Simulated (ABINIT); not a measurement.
**Run report: MnO, hubbard response calculation (part 4 of 4)**

Continued. System: MnO (Fm-3m, 2 atoms in the cell). Method: Kohn-Sham DFT of a periodic cell, PBEsol, DFT+U, JTH PAW PBE v2.0, spin-polarised (ABINIT 10.8.3); cutoff 598.65 eV, 5×5×5 k-mesh, fermi-dirac of 0.05 eV, collinear spins. The structure derives from a Materials Project entry.

Geometry of the input (Å; fractional positions):
```
0.0000  2.2239  2.2239
2.2239  0.0000  2.2239
2.2239  2.2239  0.0000
Mn 0.0000  0.0000  0.0000
O  0.5000  0.5000  0.5000
```

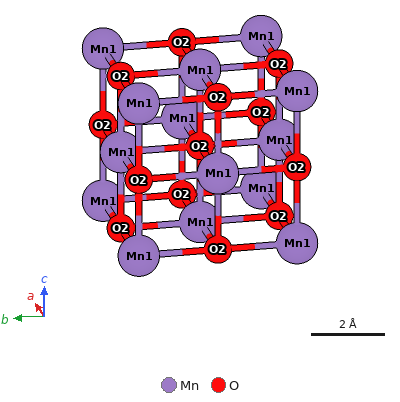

Fig. 1: The structure (ball-and-stick view of the cell 4 times as large as that of the calculation, set on its symmetry axes, seen at an oblique angle; atoms are numbered from 1 in the order of the input). An atom can appear more than once, as a periodic image.

**Output, continued**
```
 URES      ii    nat       r_max    U(J)[eV]   U_ASA[eV]   U_inf[eV]
 URES       1      1     0.00000     1.32199     1.01731     0.84867
 URES       2      8     8.40520     4.63513     3.56685     2.97559
 URES       3     27    10.29420     5.09236     3.91871     3.26912
 URES       4     64    16.81030     5.20536     4.00566     3.34166
 URES       5    125    17.83000     5.24566     4.03668     3.36753
 URES       6    216    25.21550     5.26348     4.05039     3.37897

 ---------- calculate U, (J) end --------------

================================================================================

 ----iterations are completed or convergence reached----

 Mean square residual over all n,k,spin=   26.321E-15; max=  76.324E-14
 reduced coordinates (array xred) for    2 atoms
       0.000000000000      0.000000000000      0.000000000000
       0.500000000000      0.500000000000      0.500000000000
 rms dE/dt=  3.9105E-09; max dE/dt=  6.5787E-09; dE/dt below (all hartree)
    1       0.000000002293     -0.000000002019     -0.000000003208
    2       0.000000002830      0.000000004566      0.000000006579

 cartesian coordinates (angstrom) at end:
    1      0.00000000000000     0.00000000000000     0.00000000000000
    2      2.22390770286652     2.22390770286652     2.22390770286652

 cartesian forces (hartree/bohr) at end:
    1      0.00000000094191     0.00000000022241    -0.00000000015852
    2     -0.00000000094191    -0.00000000022241     0.00000000015852
 frms,max,avg= 5.6621111E-10 9.4190711E-10  -4.732E-11 -3.538E-10 -2.557E-10 h/b

 cartesian forces (eV/Angstrom) at end:
    1      0.00000004843481     0.00000001143699    -0.00000000815134
    2     -0.00000004843481    -0.00000001143699     0.00000000815134
 frms,max,avg= 2.9115746E-08 4.8434811E-08  -2.433E-09 -1.819E-08 -1.315E-08 e/A
 length scales=  5.943340665723  5.943340665723  5.943340665723 bohr
              =  3.145080434800  3.145080434800  3.145080434800 angstroms
 Fermi (or HOMO) energy (hartree) =   0.28311   Average Vxc (hartree)=  -0.42967
 Magnetization (Bohr magneton)=  4.77267233E+00
 Total spin up =  1.28863362E+01   Total spin down =  8.11366384E+00
 Eigenvalues (hartree) for nkpt=  63  k points, SPIN UP:
 kpt#   1, nband= 16, wtk=  0.00800, kpt=  0.0000  0.0000  0.0000 (reduced coord)
  -2.70987   -1.56529   -1.56529   -1.56529   -0.46341    0.14128    0.14128    0.14128
   0.16424    0.16424    0.16424    0.18369    0.18369    0.25613    0.78658    0.86931
      occupation numbers for kpt#   1
   1.00000    1.00000    1.00000    1.00000    1.00000    1.00000    1.00000    1.00000
   1.00000    1.00000    1.00000    1.00000    1.00000    1.00000    0.00000    0.00000
 prteigrs : prtvol=0 or 1, do not print more k-points.

 Eigenvalues (hartree) for nkpt=  63  k points, SPIN DOWN:
 kpt#   1, nband= 16, wtk=  0.00800, kpt=  0.0000  0.0000  0.0000 (reduced coord)
  -2.53729   -1.39570   -1.39570   -1.39570   -0.44597    0.15686    0.15686    0.15686
   0.30443    0.30791    0.30791    0.30791    0.33176    0.33176    0.81324    0.92734
      occupation numbers for kpt#   1
   1.00000    1.00000    1.00000    1.00000    1.00000    1.00000    1.00000    1.00000
   0.00001    0.00000    0.00000    0.00000    0.00000    0.00000    0.00000    0.00000
 prteigrs : prtvol=0 or 1, do not print more k-points.

--- !EnergyTerms
iteration_state     : {dtset: 3, }
comment             : Components of total free energy in Hartree
kinetic             :  2.01198713699252E+01
hartree             :  2.66485548942097E+01
xc                  : -6.55015883221404E+00
Ewald energy        : -8.28539899682897E+01
psp_core            :  4.87099967229528E+00
local_psp           : -7.60659157639546E+01
PAW spherical_terms : -7.01599051405660E+00
internal            : -1.20846629142085E+02
'-kT*entropy'       : -6.05494568868761E-04
total_energy        : -1.20847234636654E+02
total_energy_eV     : -3.28842077845667E+03
...

--- !EnergyTermsDC
iteration_state     : {dtset: 3, }
comment             : '"Double-counting" decomposition of free energy'
band_energy         : -1.35061786367641E+01
Ewald energy        : -8.28539899682897E+01
psp_core            :  4.87099967229528E+00
xc_dc               : -2.46383784378761E+01
PAW spherical_terms : -4.70177681260601E+00
internal            : -1.20829324183241E+02
'-kT*entropy'       : -6.05494568868761E-04
total_energy_dc     : -1.20829929677810E+02
total_energy_dc_eV  : -3.28794988653760E+03
...

--- !EnergyTermsWithPAWCore
iteration_state     : {dtset: 3, }
comment             : 'Components of total free energy, including PAW core contributions'
Total energy        : -1.23255702662725E+03
Total energy DC     : -1.23253972166840E+03
Total energy (eV)   : -3.35395853217519E+04
Total energy DC (eV): -3.35391144298328E+04
...

 Cartesian components of stress tensor (hartree/bohr^3)
  sigma(1 1)=  2.32898856E-04  sigma(3 2)=  1.44174741E-12
  sigma(2 2)=  2.32898846E-04  sigma(3 1)= -1.80234357E-12
  sigma(3 3)=  2.32898856E-04  sigma(2 1)=  3.60041993E-12

-Cartesian components of stress tensor (GPa)         [Pressure= -6.8521E+00 GPa]
- sigma(1 1)=  6.85212091E+00  sigma(3 2)=  4.24176732E-08
- sigma(2 2)=  6.85212062E+00  sigma(3 1)= -5.30267786E-08
- sigma(3 3)=  6.85212091E+00  sigma(2 1)=  1.05928011E-07

== END DATASET(S) ==============================================================
================================================================================

 -outvars: echo values of variables after computation  --------
            acell      5.9433406657E+00  5.9433406657E+00  5.9433406657E+00 Bohr
           etotal1    -1.2086458146E+02
           etotal2    -1.2083858305E+02
           etotal3    -1.2082992968E+02
            fcart1     6.3502979501E-10 -3.7159761869E-10  2.3292745954E-10
                      -6.3502979501E-10  3.7159761869E-10 -2.3292745954E-10
            fcart2     9.4184438395E-10  6.3363322378E-10 -9.4495634780E-11
                      -9.4184438395E-10 -6.3363322378E-10  9.4495634780E-11
            fcart3     9.4190710508E-10  2.2241405407E-10 -1.5851837154E-10
                      -9.4190710508E-10 -2.2241405407E-10  1.5851837154E-10
            rprim      0.0000000000E+00  7.0710678120E-01  7.0710678120E-01
                       7.0710678120E-01  0.0000000000E+00  7.0710678120E-01
                       7.0710678120E-01  7.0710678120E-01  0.0000000000E+00
           strten1     2.5019023518E-04  2.5019024084E-04  2.5019024102E-04
                      -8.4786946196E-13  7.3243176302E-12  6.1278895997E-12
           strten2     2.3707917396E-04  2.3707918005E-04  2.3707918789E-04
                      -2.2358913341E-12  1.0127663706E-11  2.0178613735E-11
           strten3     2.3289885603E-04  2.3289884599E-04  2.3289885591E-04
                       1.4417474084E-12 -1.8023435714E-12  3.6004199297E-12
           xangst      0.0000000000E+00  0.0000000000E+00  0.0000000000E+00
                       2.2239077029E+00  2.2239077029E+00  2.2239077029E+00
             xred      0.0000000000E+00  0.0000000000E+00  0.0000000000E+00
                       5.0000000000E-01  5.0000000000E-01  5.0000000000E-01
 Calculation completed.
```

**File lruj.log**
```
.Version 10.8.3 of LRUJ
--------------------------------------------------------|---------------------------------------
 Linear:        -0.1104104    -0.0695514     5.3207405  |    0.0000405    0.0000090    0.0038034
 Quadratic:     -0.1103539    -0.0695389     5.3186762  |    0.0000015    0.0000008    0.0002008
*************************************************************************************************
*************************************************************************************************
```

**Results in brief**

- outcome: converged
- space group (tolerance 0.01 Å): Fm-3m (225)
- electrons treated: 21
- free energy: −3288.4210 eV
- gap on the k-point mesh: none (metallic)
- net moment of the cell: 4.77 μB
- pressure: −7.10 GPa
- largest force (length of the vector): under 0.001 eV/Å
- wall time: 4.4 min
- peak memory: 0.15 GiB

**Remarks**

Points of doubt noted for this run: cell small for linear response; cutoff too low for stress. The k-point mesh may be coarse for a cell of this size, so the results may not be converged.

Hardware: one thread of Arm Neoverse V1. The host was shared with other jobs.
